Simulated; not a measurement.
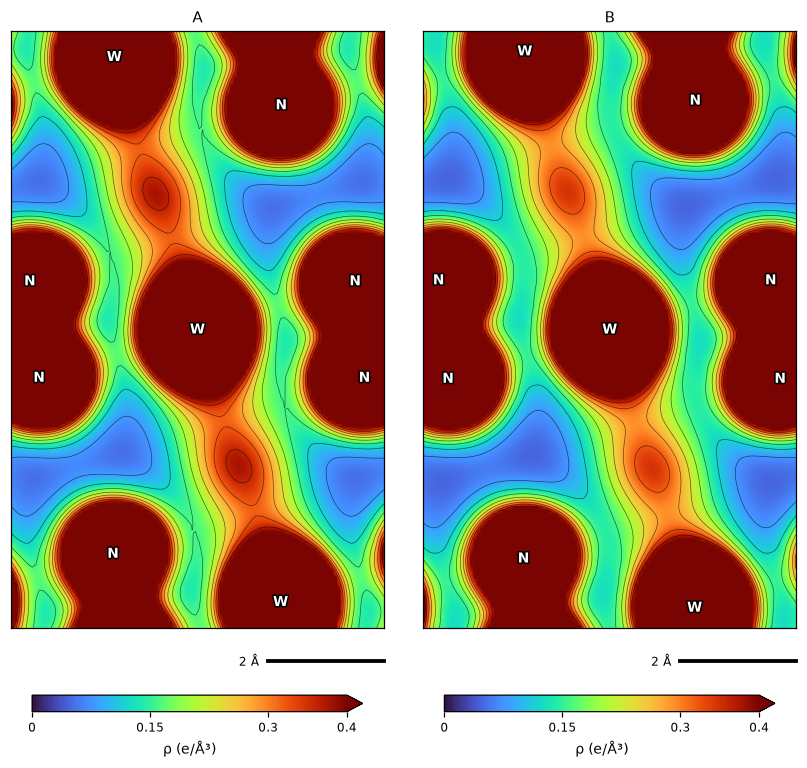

WN2. The valence charge density (pseudo) of two cells that differ in size, on the (101̄) plane of each (indices in the axes of the calculation cell), at one length scale and on one colour scale; one has 12.4 and the other 13.2 Å³ an atom.

Space group R-3m.

All numbers below come from DFT, LDA, PAW with the program's default frozen-core files, scalar-relativistic.

The density is the valence pseudo-density of a PAW calculation; it isn't the true density close to the nuclei.

The larger cell:

```
CELL_PARAMETERS angstrom
2.89000 0.00000 0.00000
-1.44500 0.83427 5.46667
1.44500 -2.50281 0.00000
ATOMIC_POSITIONS crystal
W 0.00000 0.00000 0.00000
N 0.17700 0.53100 0.17700
N 0.82300 0.46900 0.82300
```

The smaller cell: a = 2.831 Å, b = 5.599 Å, c = 2.831 Å, α = 104.64°, β = 60.00°, γ = 104.64°.

Which panel shows the smaller cell, and what does the compression change?

Answer. Panel A is the smaller cell, by 6 % in volume. From the larger cell to the smaller, W–N goes from 2.90 to 2.84 Å, and the density at its midpoint from 0.15 to 0.17 e/Å³; the pressure goes from −28 to −22 GPa.

Of two timed runs behind this (inputs of 3 atoms), the shorter needed 15 s of wall time and the longer 36 s, on one thread of Arm Neoverse V2. Launch command: `dft run input.yaml --threads 1 --pin off --max-ram 4096MiB --backend cpu --events-out ev --progress --plain --runs-dir out`. The hosts were shared, and the program was a development build.
